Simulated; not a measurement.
## Geometry relaxation, with input and output: CdTe (part 3 of 3)

CdTe (slab, 12 atoms in the cell); DFT PBE, scalar-relativistic, plane waves, PAW, no spin polarisation; cutoff 420 eV, 2×3×1 k-mesh, Gaussian smearing of 0.05 eV. The structure derives from an entry of the Crystallography Open Database. The input holds or restrains some coordinates. It belongs to a series of runs on one base structure; here: clean slab, lower planes held.

Geometry of the input (Å; fractional positions):
```
9.3584  0.0000  0.0000
0.0000  6.6174  0.0000
0.0000  0.0000  20.6792
Cd 0.2500  0.5000  0.3869
Cd 0.7500  0.5000  0.3869
Te 0.5000  0.2500  0.3869
Te 0.0000  0.2500  0.3869
Cd 0.5000  0.0000  0.5000
Cd 0.0000  0.0000  0.5000
Te 0.7500  0.7500  0.5000
Te 0.2500  0.7500  0.5000
Cd 0.7500  0.5000  0.6131
Cd 0.2500  0.5000  0.6131
Te 0.0000  0.2500  0.6131
Te 0.5000  0.2500  0.6131
```

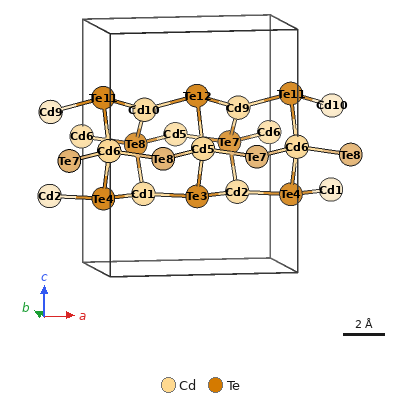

Figure 1. The geometry at step 4 of the log (ball-and-stick view of the cell of the calculation, with the vacuum cut short, seen slightly off an axis; neighbours outside the cell are drawn fainter; atoms are numbered from 1 in the order of the input).

Output, continued:
```
  k-point 1: bands = ["-103.2462", "-103.2462", "-103.1992", "-103.1992", "-103.0403", "-103.0403", "-64.3775", "-64.3775", "-64.3324", "-64.3324", "-64.2841", "-64.2841", "-64.2626", "-64.2626", "-64.2354", "-64.2354", "-64.2132", "-64.2132", "-64.1181", "-64.1181", "-64.0985", "-64.0985", "-64.0891", "-64.0891", "-37.1081", "-37.1081", "-37.1039", "-37.1039", "-37.0819", "-37.0818", "-37.0630", "-37.0630", "-37.0622", "-37.0618", "-36.8331", "-36.8328", "-36.8236", "-36.8235", "-36.7971", "-36.7968", "-36.7707", "-36.7707", "-36.7659", "-36.7658", "-36.7302", "-36.7299", "-36.7292", "-36.7290", "-36.6396", "-36.6395", "-36.6359", "-36.6358", "-36.6070", "-36.6069", "-11.7202", "-11.5897", "-11.4137", "-11.3140", "-11.2142", "-11.1226", "-9.2326", "-9.2293", "-9.2267", "-9.2109", "-9.2011", "-9.1879", "-9.1876", "-9.1562", "-9.1451", "-9.1255", "-9.1254", "-9.1239", "-9.1109", "-9.0998", "-9.0928", "-9.0847", "-9.0827", "-9.0734", "-9.0522", "-9.0229", "-9.0093", "-8.9551", "-8.9260", "-8.9193", "-8.9082", "-8.7847", "-8.7457", "-8.6817", "-8.6225", "-8.6052", "-5.0175", "-4.8094", "-4.7731", "-4.5450", "-4.1433", "-3.3943", "-2.7711", "-2.7199", "-2.6485", "-2.4450", "-2.2669", "-2.1790", "-1.7829", "-1.7781", "-1.6743", "-1.5470", "-1.5432", "-1.4994", "0.4705", "0.4786", "1.0042", "1.3459", "1.7441", "1.9472", "2.0622", "2.2113", "2.8419", "3.2213", "3.3027", "3.4546", "3.9371", "4.0443", "4.1623", "4.2906", "4.3457", "4.5725", "4.6023", "4.7454", "4.8921", "4.8929"]
  k-point 2: bands = ["-103.2462", "-103.2462", "-103.1992", "-103.1992", "-103.0403", "-103.0403", "-64.3775", "-64.3775", "-64.3324", "-64.3324", "-64.2841", "-64.2841", "-64.2626", "-64.2626", "-64.2354", "-64.2354", "-64.2132", "-64.2132", "-64.1181", "-64.1181", "-64.0985", "-64.0985", "-64.0891", "-64.0891", "-37.1081", "-37.1081", "-37.1039", "-37.1039", "-37.0818", "-37.0818", "-37.0630", "-37.0630", "-37.0620", "-37.0620", "-36.8329", "-36.8329", "-36.8235", "-36.8235", "-36.7969", "-36.7969", "-36.7707", "-36.7707", "-36.7658", "-36.7658", "-36.7300", "-36.7300", "-36.7291", "-36.7291", "-36.6396", "-36.6396", "-36.6358", "-36.6358", "-36.6070", "-36.6070", "-11.6899", "-11.6899", "-11.3406", "-11.3406", "-11.1605", "-11.1605", "-9.2311", "-9.2311", "-9.2177", "-9.2177", "-9.2013", "-9.2013", "-9.1609", "-9.1609", "-9.1301", "-9.1301", "-9.1194", "-9.1194", "-9.1121", "-9.1121", "-9.0989", "-9.0989", "-9.0628", "-9.0628", "-9.0319", "-9.0319", "-8.9875", "-8.9875", "-8.9391", "-8.9391", "-8.9247", "-8.9247", "-8.7126", "-8.7126", "-8.5727", "-8.5727", "-4.8033", "-4.8033", "-4.1150", "-4.1150", "-3.6258", "-3.6258", "-3.2080", "-3.2080", "-2.6273", "-2.6273", "-2.3252", "-2.3252", "-2.2870", "-2.2870", "-1.7730", "-1.7730", "-1.5645", "-1.5645", "0.7097", "0.7097", "1.5870", "1.5870", "1.9723", "1.9723", "2.2697", "2.2697", "2.8631", "2.8631", "3.3504", "3.3504", "3.6381", "3.6381", "4.1311", "4.1311", "4.3354", "4.3354", "4.5900", "4.5900", "4.7889", "4.7889"]
  k-point 3: bands = ["-103.2462", "-103.2462", "-103.1992", "-103.1992", "-103.0403", "-103.0403", "-64.3775", "-64.3775", "-64.3324", "-64.3324", "-64.2841", "-64.2841", "-64.2626", "-64.2626", "-64.2354", "-64.2354", "-64.2132", "-64.2132", "-64.1181", "-64.1181", "-64.0985", "-64.0985", "-64.0891", "-64.0891", "-37.1081", "-37.1081", "-37.1039", "-37.1039", "-37.0818", "-37.0818", "-37.0630", "-37.0630", "-37.0620", "-37.0620", "-36.8329", "-36.8329", "-36.8235", "-36.8235", "-36.7969", "-36.7969", "-36.7707", "-36.7707", "-36.7658", "-36.7658", "-36.7300", "-36.7300", "-36.7291", "-36.7291", "-36.6396", "-36.6396", "-36.6358", "-36.6358", "-36.6070", "-36.6070", "-11.6549", "-11.6549", "-11.3631", "-11.3631", "-11.1676", "-11.1676", "-9.2325", "-9.2325", "-9.2094", "-9.2094", "-9.1968", "-9.1968", "-9.1629", "-9.1629", "-9.1372", "-9.1372", "-9.1265", "-9.1265", "-9.1143", "-9.1143", "-9.0985", "-9.0985", "-9.0692", "-9.0692", "-9.0314", "-9.0314", "-8.9472", "-8.9472", "-8.9402", "-8.9402", "-8.8843", "-8.8843", "-8.7001", "-8.7001", "-8.6573", "-8.6573", "-4.7940", "-4.7940", "-4.1839", "-4.1839", "-4.0468", "-4.0468", "-2.8942", "-2.8942", "-2.8053", "-2.8053", "-2.2287", "-2.2287", "-2.0214", "-2.0214", "-1.7537", "-1.7537", "-1.5510", "-1.5510", "0.7469", "0.7469", "1.6605", "1.6605", "1.8703", "1.8703", "2.5193", "2.5193", "3.2676", "3.2676", "3.6891", "3.6891", "3.9316", "3.9316", "4.0633", "4.0633", "4.2930", "4.2930", "4.5984", "4.5984", "4.7357", "4.7357"]
--- Relaxed structure (6 steps of the walk, 6 accepted, 0 SCFs on fresh bases) ---
  F+E_penalty+E_count = -91409.74888255 eV   max|allowed force component| = 9.384e-3 eV/Å
  atoms:
    - { symbol: Cd, position: [0.25, 0.5, 0.3868623559] }
    - { symbol: Cd, position: [0.75, 0.5, 0.3868623559] }
    - { symbol: Te, position: [0.5, 0.25, 0.3868623559] }
    - { symbol: Te, position: [0.0, 0.25, 0.3868623559] }
    - { symbol: Cd, position: [0.5, 0.05097340859984238, 0.5091701904853277] }
    - { symbol: Cd, position: [-3.2155841160769136e-37, 0.05097340859984238, 0.5091701904853277] }
    - { symbol: Te, position: [0.75, 0.7966127080352836, 0.48974225343752475] }
    - { symbol: Te, position: [0.25, 0.7966127080352836, 0.48974225343752475] }
    - { symbol: Cd, position: [0.75, 0.47477012351880943, 0.5798260154015525] }
    - { symbol: Cd, position: [0.25, 0.47477012351880943, 0.5798260154015525] }
    - { symbol: Te, position: [-2.1865971989323012e-35, 0.28160621554917226, 0.6240301030154498] }
    - { symbol: Te, position: [0.5, 0.28160621554917226, 0.6240301030154498] }
```

Trajectory as extended XYZ (Å, eV, eV/Å), 6 frames, from step=1 to step=6:
```
12
Lattice="9.3584 0.0000 0.0000 0.0000 6.6174 0.0000 0.0000 0.0000 20.6792" Properties=species:S:1:pos:R:3:forces:R:3 step=1 energy=-91408.62255
Cd    2.3396    3.3087    8.0000    0.0000  -0.8227   0.6362
Cd    7.0188    3.3087    8.0000    0.0000  -0.8227   0.6362
Te    4.6792    1.6543    8.0000    0.0000   0.4100  -0.7303
Te    0.0000    1.6543    8.0000    0.0000   0.4100  -0.7303
Cd    4.6792    0.0000   10.3396    0.0000   0.3338   0.0007
Cd    0.0000    0.0000   10.3396    0.0000   0.3338   0.0007
Te    7.0188    4.9630   10.3396    0.0000   0.4926  -0.0009
Te    2.3396    4.9630   10.3396    0.0000   0.4926  -0.0009
Cd    7.0188    3.3087   12.6792    0.0000  -0.8235  -0.6355
Cd    2.3396    3.3087   12.6792    0.0000  -0.8235  -0.6355
Te    0.0000    1.6543   12.6792    0.0000   0.4098   0.7297
Te    4.6792    1.6543   12.6792    0.0000   0.4098   0.7297
12
Lattice="9.3584 0.0000 0.0000 0.0000 6.6174 0.0000 0.0000 0.0000 20.6792" Properties=species:S:1:pos:R:3:forces:R:3 step=2 energy=-91409.22814
Cd    2.3396    3.3087    8.0000    0.0000  -0.6471   0.7583
Cd    7.0188    3.3087    8.0000    0.0000  -0.6471   0.7583
Te    4.6792    1.6543    8.0000    0.0000   0.4496  -0.7084
Te    0.0000    1.6543    8.0000    0.0000   0.4496  -0.7084
Cd    4.6792    0.0929   10.3750    0.0000   0.3088   0.1960
Cd    0.0000    0.0929   10.3750    0.0000   0.3088   0.1960
Te    7.0188    5.0582   10.3255    0.0000   0.1451  -0.0272
Te    2.3396    5.0582   10.3255    0.0000   0.1451  -0.0272
Cd    7.0188    3.1794   12.5334    0.0000  -0.2782  -0.5621
Cd    2.3396    3.1794   12.5334    0.0000  -0.2782  -0.5621
Te    0.0000    1.6766   12.8196    0.0000   0.0220   0.3431
Te    4.6792    1.6766   12.8196    0.0000   0.0220   0.3431
12
Lattice="9.3584 0.0000 0.0000 0.0000 6.6174 0.0000 0.0000 0.0000 20.6792" Properties=species:S:1:pos:R:3:forces:R:3 step=3 energy=-91409.54826
Cd    2.3396    3.3087    8.0000    0.0000  -0.5515   0.7729
Cd    7.0188    3.3087    8.0000    0.0000  -0.5515   0.7729
Te    4.6792    1.6543    8.0000    0.0000   0.4450  -0.6563
Te    0.0000    1.6543    8.0000    0.0000   0.4450  -0.6563
Cd    4.6792    0.1780   10.4289    0.0000   0.1983   0.2153
Cd    0.0000    0.1780   10.4289    0.0000   0.1983   0.2153
Te    7.0188    5.1204   10.2926    0.0000   0.0049  -0.0613
Te    2.3396    5.1204   10.2926    0.0000   0.0049  -0.0613
Cd    7.0188    3.0971   12.3523    0.0000  -0.0740  -0.3816
Cd    2.3396    3.0971   12.3523    0.0000  -0.0740  -0.3816
Te    0.0000    1.6775   12.9083    0.0000  -0.0224   0.1108
Te    4.6792    1.6775   12.9083    0.0000  -0.0224   0.1108
12
Lattice="9.3584 0.0000 0.0000 0.0000 6.6174 0.0000 0.0000 0.0000 20.6792" Properties=species:S:1:pos:R:3:forces:R:3 step=4 energy=-91409.70438
Cd    2.3396    3.3087    8.0000    0.0000  -0.5110   0.7151
Cd    7.0188    3.3087    8.0000    0.0000  -0.5110   0.7151
Te    4.6792    1.6543    8.0000    0.0000   0.4258  -0.5806
Te    0.0000    1.6543    8.0000    0.0000   0.4258  -0.5806
Cd    4.6792    0.2561   10.4915    0.0000   0.0543   0.0840
Cd    0.0000    0.2561   10.4915    0.0000   0.0543   0.0840
Te    7.0188    5.1717   10.2370    0.0000  -0.0030  -0.0620
Te    2.3396    5.1717   10.2370    0.0000  -0.0030  -0.0620
Cd    7.0188    3.0564   12.1594    0.0000  -0.0147  -0.1363
Cd    2.3396    3.0564   12.1594    0.0000  -0.0147  -0.1363
Te    0.0000    1.7070   12.9465    0.0000   0.0478  -0.0189
Te    4.6792    1.7070   12.9465    0.0000   0.0478  -0.0189
12
Lattice="9.3584 0.0000 0.0000 0.0000 6.6174 0.0000 0.0000 0.0000 20.6792" Properties=species:S:1:pos:R:3:forces:R:3 step=5 energy=-91409.74781
Cd    2.3396    3.3087    8.0000    0.0000  -0.4882   0.6154
Cd    7.0188    3.3087    8.0000    0.0000  -0.4882   0.6154
Te    4.6792    1.6543    8.0000    0.0000   0.5056  -0.6269
Te    0.0000    1.6543    8.0000    0.0000   0.5056  -0.6269
Cd    4.6792    0.3377   10.5214    0.0000  -0.0183   0.0359
Cd    0.0000    0.3377   10.5214    0.0000  -0.0183   0.0359
Te    7.0188    5.2698   10.1334    0.0000  -0.0273  -0.0162
Te    2.3396    5.2698   10.1334    0.0000  -0.0273  -0.0162
Cd    7.0188    3.1252   11.9824    0.0000   0.0181   0.0162
Cd    2.3396    3.1252   11.9824    0.0000   0.0181   0.0162
Te    0.0000    1.8495   12.9059    0.0000   0.0101  -0.0244
Te    4.6792    1.8495   12.9059    0.0000   0.0101  -0.0244
12
Lattice="9.3584 0.0000 0.0000 0.0000 6.6174 0.0000 0.0000 0.0000 20.6792" Properties=species:S:1:pos:R:3:forces:R:3 step=6 energy=-91409.74888
Cd    2.3396    3.3087    8.0000    0.0000  -0.5032   0.6028
Cd    7.0188    3.3087    8.0000    0.0000  -0.5032   0.6028
Te    4.6792    1.6543    8.0000    0.0000   0.5029  -0.6063
Te    0.0000    1.6543    8.0000    0.0000   0.5029  -0.6063
Cd    4.6792    0.3373   10.5292    0.0000  -0.0040   0.0075
Cd    0.0000    0.3373   10.5292    0.0000  -0.0040   0.0075
Te    7.0188    5.2715   10.1275    0.0000  -0.0021   0.0047
Te    2.3396    5.2715   10.1275    0.0000  -0.0021   0.0047
Cd    7.0188    3.1417   11.9903    0.0000   0.0094  -0.0025
Cd    2.3396    3.1417   11.9903    0.0000   0.0094  -0.0025
Te    0.0000    1.8635   12.9044    0.0000  -0.0030  -0.0063
Te    4.6792    1.8635   12.9044    0.0000  -0.0030  -0.0063
```

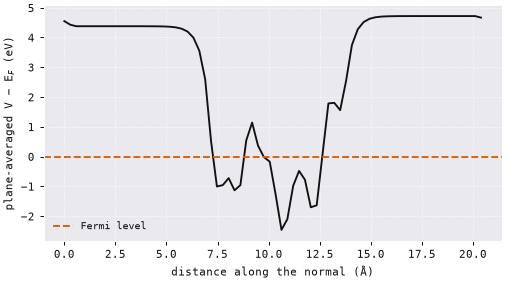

Figure 2. Plane average of the electrostatic potential energy of an electron across the cell, from the Fermi level. The vacuum level lies 4.72 eV above the Fermi level on the upper side and 4.38 eV on the lower.

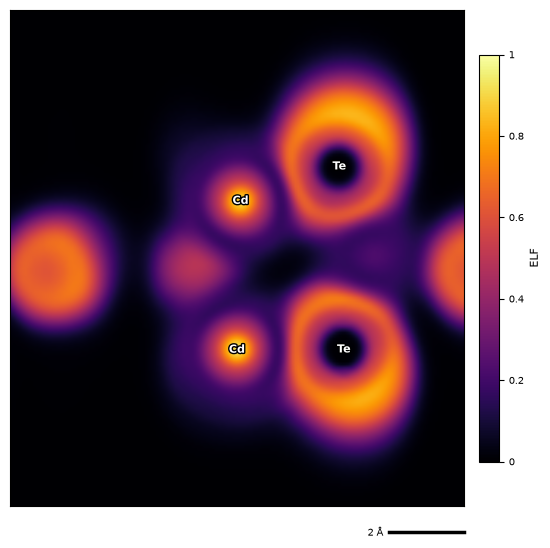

Figure 3. ELF on the (110) plane of the calculation cell, a cut from vacuum to vacuum. The section cuts through Cd and Te sites. Cd–Te (2.82 Å): the ELF is about 0.50 at the midpoint. Cd–Te (2.87 Å): the ELF peaks at about 0.65 in the valence shell of Te, 1.3 Å from its nucleus, and drops to about 0.20 between the two atoms. The strong features right at Cd lie inside the PAW spheres (semicore, d or f shells) and say nothing about bonding. The plotted fields are those of the smooth pseudo-waves, so they aren't physical inside the PAW spheres.

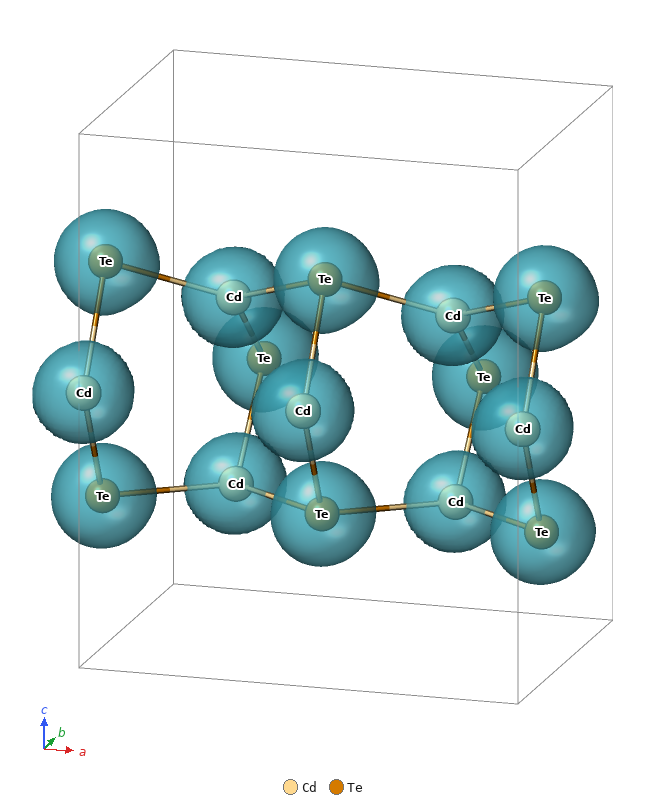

Figure 4. Isosurface of the valence charge density (pseudo) at 0.5 e/Å³ (cyan), seen slightly off an axis. Sticks mark near contacts. At this value the density breaks into separate islands; it holds about 80 % of the electrons treated as valence (semicore included). It is pinched off along the Cd–Te (2.82 Å), Cd–Te (2.87 Å) and Cd–Te (2.91 Å) contacts. On the grid the lowest density along these lines, outside the cores, is 0.34 e/Å³ (Cd–Te, 2.82 Å), 0.31 e/Å³ (Cd–Te, 2.87 Å) and 0.28 e/Å³ (Cd–Te, 2.91 Å).

Run time: a run of the PBE relaxation behind this (12 atoms in its input) took 81 s (wall time) on 4 threads of Intel Xeon Platinum 8488C (Sapphire Rapids), with a peak memory of 2.6 GiB. Command: `dft run input.yaml --threads 4 --pin off --max-ram 12288MiB --backend cpu --events-out ev --progress --plain --runs-dir out`. The host was shared, and the program was a development build.
